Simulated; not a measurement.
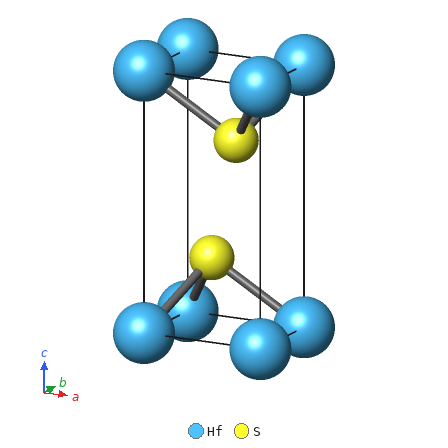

System: substitution (removed Hf, added Ta) in HfS₂. The picture shows the cell.

The given structure:
```yaml
crystal:
  lattice:
    - [3.60590, 0.00000, 0.00000]
    - [-1.80290, 3.12280, 0.00000]
    - [0.00000, 0.00000, 5.77040]
  atoms:
    - { symbol: Hf, position: [0.00000, 0.00000, 0.00000] }
    - { symbol: S, position: [0.66667, 0.33333, 0.74760] }
    - { symbol: S, position: [0.33333, 0.66667, 0.25240] }
```

Computed with an electronic-structure code: charge states of a point defect in a periodic supercell, each relaxed, energies over the elements' standard states with the Fermi level at the host's valence band top, point-charge and potential alignment terms added, no band filling term, levels over that top; plane waves with PAW datasets; energies extrapolated to zero smearing. Level: PBE with D3(BJ), allowed.

```
                   setting                                         value
   host atoms in supercell                                            27
               wave cutoff                                        420 eV
                    k mesh                                         2×2×2
               occupations                                      Gaussian
            smearing width                                       0.01 eV
                   k shift                  (0.5, 0.5, 0.5) (mesh steps)
        start displacement                                        0.05 Å
               defect kind                                  substitution
           removed element                                            Hf
             added element                                            Ta
              defect place  (0, 0, 0) (fraction of the host cell vector)
                  host gap                                      0.853 eV
static dielectric xx yy zz                          (42.15, 42.15, 6.47)
```

What does the calculation give for the formation energy of each charge state against the Fermi level?

The stable charge changes at 0.65 eV (+1/0) above the valence band top. The lowest state is +1 at the valence band top, +1 at mid-gap and 0 at the conduction band bottom, 0.85 eV higher. With the Fermi level at mid-gap the formation energy is 1.8 eV against the elements' standard states.

```
charge  formation energy with the Fermi level at the valence band top (eV)
    +1                                                                1.40
     0                                                                2.05
    -1                                                                2.96
```

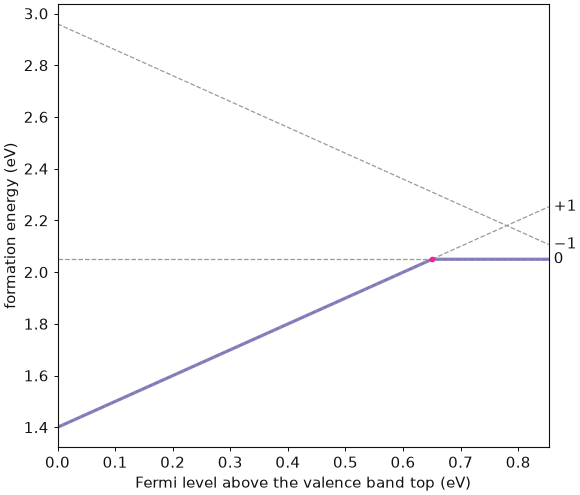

The thick line follows the lowest charge state; the axis spans the host's computed gap.

Note: a crossing between the sampled k points may be missed; charged cell in a neutralising background; coarse k mesh; random start near the defect, other minima possible; small supercell.

Wall times with 27 atoms in the input: PBE+D3(BJ) single point, 6.6 s on 4 threads of Arm Neoverse V2; PBE+D3(BJ) relaxation (3 runs), 89 s to 4.6 min each on 4 threads of AMD EPYC 7R43 (Zen 3). Launch command: `dft run input.yaml --threads 4 --pin off --max-ram 10240MiB --backend cpu --events-out ev --progress --plain --runs-dir out`. Each time covers all that its run computed. The machines were shared with other jobs. The program was a development build.
